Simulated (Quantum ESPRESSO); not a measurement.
**Energy of Ni along an even scaling of the cell**

System: Ni (Fm-3m, 1 atom in the cell).
Method: Kohn-Sham DFT of a periodic cell, rev-vdW-DF2, PseudoDojo 0.4.1 SR PBE standard, spin-polarised (Quantum ESPRESSO 7.5).

The 7 runs differ only in the geometry, by an even scaling of the cell at fixed fractional positions. The structure derives from a Materials Project entry.

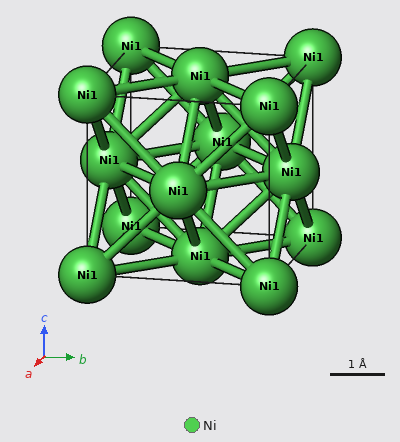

Figure 1. The structure of run 4 (ball-and-stick view of the cell 4 times as large as that of the calculation, set on its symmetry axes, seen slightly off an axis; atoms are numbered from 1 in the order of the input).

**Input of run 4**
```
&CONTROL
  calculation = 'scf'
  prefix = 'pwscf'
  outdir = './tmp'
  pseudo_dir = './pseudo'
  tprnfor = .true.
  tstress = .true.
  disk_io = 'nowf'
/
&SYSTEM
  ibrav = 0
  nat = 1
  ntyp = 1
  ecutwfc = 98
  nbnd = 18
  input_dft = 'vdw-df2-b86r'
  occupations = 'smearing'
  smearing = 'fd'
  degauss = 0.00367493
  nspin = 2
  starting_magnetization(1) = 0.0556
/
&ELECTRONS
  conv_thr = 2d-10
  electron_maxstep = 120
  mixing_beta = 0.3
/
ATOMIC_SPECIES
Ni    58.6934 Ni.upf
CELL_PARAMETERS angstrom
   0.0000000000    1.7375729330    1.7375729330
   1.7375729330    0.0000000000    1.7375729330
   1.7375729330    1.7375729330    0.0000000000
ATOMIC_POSITIONS crystal
Ni     0.0000000000    0.0000000000    0.0000000000
K_POINTS automatic
13 13 13 0 0 0
```

Command:
```bash
OMP_NUM_THREADS=1 pw.x -in pw.in > pw.out
```

Lattice vectors (Å) and fractional positions of run 4:
```
   0.000000    1.737573    1.737573
   1.737573    0.000000    1.737573
   1.737573    1.737573    0.000000
Ni  0.000000  0.000000  0.000000
```

Run 2 differs from it as follows:
```diff
-   0.0000000000    1.7375729330    1.7375729330
-   1.7375729330    0.0000000000    1.7375729330
-   1.7375729330    1.7375729330    0.0000000000
+   0.0000000000    1.7140893390    1.7140893390
+   1.7140893390    0.0000000000    1.7140893390
+   1.7140893390    1.7140893390    0.0000000000
```

**Results, with one run withheld**

```csv
run,volume per atom (Å³),"free energy per atom, from the lowest run given (meV)",pressure (GPa)
1,9.862,35.88,17.60
2,10.072,?,?
3,10.282,5.10,6.28
4,10.492,0.00,1.53
5,10.702,0.76,−2.68
6,10.912,6.72,−6.42
7,11.122,17.33,−9.75
```

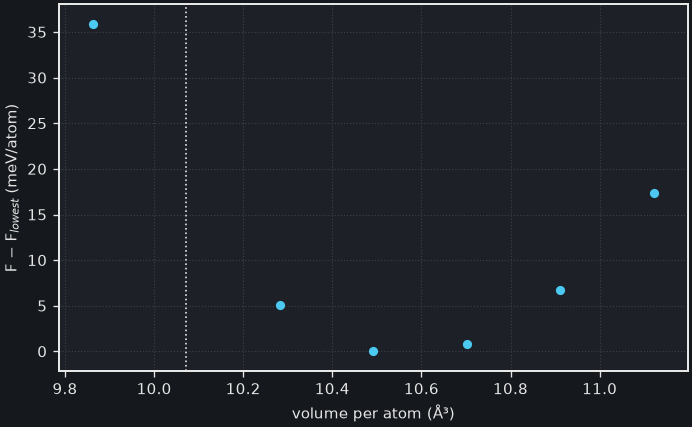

Figure 2. Free energy per atom of the runs given; the dotted line marks run 2.

What should run 2 give?

A cubic polynomial in V^(−2/3) (the Birch–Murnaghan form), fitted to the 6 runs given, misses them by under 0.01 meV per atom. With x = V^(−2/3) − 0.20791 Å⁻², it reads F = −0.34406 + 185.23 x + 3.7121e+05 x² + 7.8658e+05 x³ (meV per atom). At run 2 it gives 16.79 meV per atom, and the run itself gives 16.79. The slope of the fit gives a pressure −dF/dV of 11.63 GPa there, and the run prints 11.61 GPa. The fit has its minimum at 10.567 Å³ per atom, where V d²F/dV² gives 215 GPa: the bulk modulus at this level, since symmetry fixes the shape and the positions.

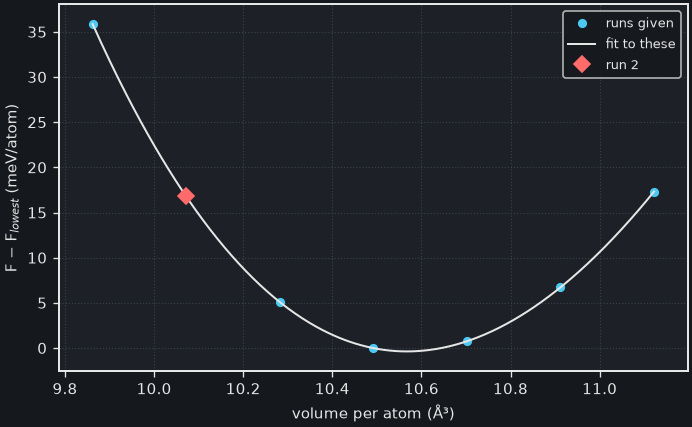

Figure 3. The fit and the withheld run.

**Some lines of the output (run 2)**
```
[...]
     unit-cell volume          =      67.9715 (a.u.)^3
     number of k points=    84  Fermi-Dirac smearing, width (Ry)=  0.0037
     total energy              =    -335.40825220 Ry
     total energy              =    -335.40987774 Ry
     total energy              =    -335.41038722 Ry
     total energy              =    -335.41050050 Ry
     total energy              =    -335.41050503 Ry
     total energy              =    -335.41050637 Ry
     total energy              =    -335.41050675 Ry
     the Fermi energy is    20.2862 ev
!    total energy              =    -335.41050675 Ry
     The total energy is F=E-TS. E is the sum of the following terms:
     Computing stress (Cartesian axis) and pressure
          total   stress  (Ry/bohr**3)                   (kbar)     P=      116.11
```

Notes: Also noted for this run: potentials made for another functional. Points of doubt noted for this run: potentials made for another functional.

Timing: 7 timed runs behind this (rev-vdW-DF2 single point) needed 1.8 to 1.9 min of wall time each (median 1.8 min), on one thread of Arm Neoverse V1. The hosts were shared with other jobs, which can slow a run.
